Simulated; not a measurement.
Here is a crystal structure:

```
Ge
1.0
     0.00000    0.00000   -2.79360
    -2.56376    2.56211    1.39680
     5.12753    5.12422    0.00000
Ge
4
Direct
  0.00000 0.00000 0.00000
  0.50000 0.00000 0.50000
  0.99929 0.50000 0.25000
  0.49929 0.50000 0.75000
```

Question: Describe what this structure looks like.

Answer: The element is germanium. Within 0.01 Å the space group is I4_1/amd (No. 141), body-centred tetragonal: β-tin type. The cell holds four atoms. Ge is linked to six Ge at 2.66 to 2.79 Å. The bonds build a three-dimensional framework.

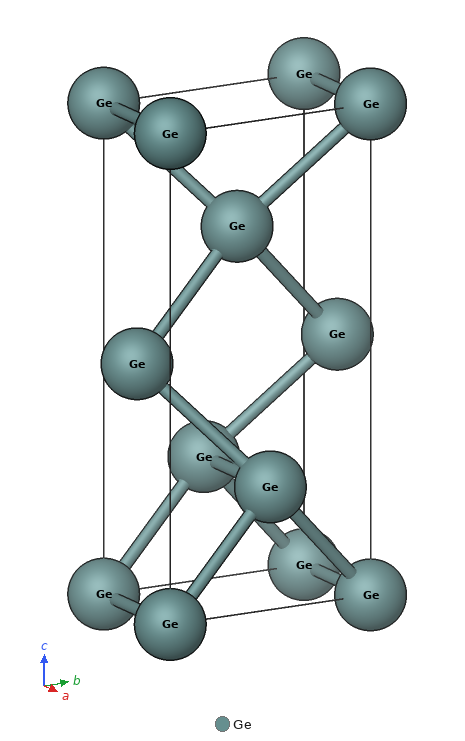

A ball-and-stick rendering, viewed slightly off an axis. One unit cell is framed, with atoms on its boundary repeated. Colours: germanium teal.

The structure was taken from a structure listed in the Materials Project. Earlier steps of the study may have refined or changed the cell and positions. It went into a calculation with the program.

Run time: the PBEsol single point behind this (4 atoms in its input) took 13 s of wall time on 2 threads of Intel Xeon Platinum 8488C (Sapphire Rapids), with a peak memory of 0.81 GiB. The host was shared, so the time is rough. The program was a development build.
